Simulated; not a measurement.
System: PbI$_{2}$, space group P-3m1 (No. 164), 3 atoms in the cell.

```cif
data_structure
_symmetry_space_group_name_H-M 'P 1'
_symmetry_Int_Tables_number 1
_cell_length_a 4.5639
_cell_length_b 4.5639
_cell_length_c 7.0467
_cell_angle_alpha 90.000
_cell_angle_beta 90.000
_cell_angle_gamma 120.000
_cell_volume 127.11
loop_
_atom_site_label
_atom_site_type_symbol
_atom_site_fract_x
_atom_site_fract_y
_atom_site_fract_z
_atom_site_occupancy
Pb1 Pb 0.00000 0.00000 0.00000 1
I1 I 0.66667 0.33333 0.73325 1
I2 I 0.33333 0.66667 0.26675 1
```

Level of theory: DFT, PBE0, plane waves, PAW, no spin polarisation, 6×6×4 k mesh, 420 eV cutoff.

What will the density of states look like?

There is a gap; over the k points computed it is 3.57 eV (direct among those points). The upper group of valence states starts about 3.8 eV under the valence-band top (which lies at −1.8 eV on this axis), with a gap beneath it; it holds about 12 electrons a cell. Within the window shown, the tallest peak of the filled states lies 1.0 eV under the valence-band top, at about 5.3 states per eV and cell.

Spin-orbit coupling is left out, which matters for Pb and I.

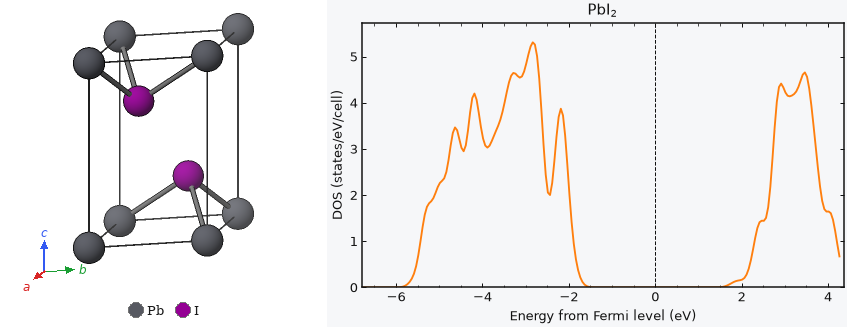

Density of states, beside the structure. Energies are counted from the Fermi level, put mid-gap where there is a gap. The curve is built from the levels of the k mesh with Gaussians 0.3 eV wide, which also blur the band edges.

Timing: the PBE0 single point behind this (3 atoms in its input) took 1.8 min of wall time on one NVIDIA H100 GPU, with 2 threads of AMD EPYC 7R13 (Zen 3). The host was shared, so the time is rough. The program was a development build.
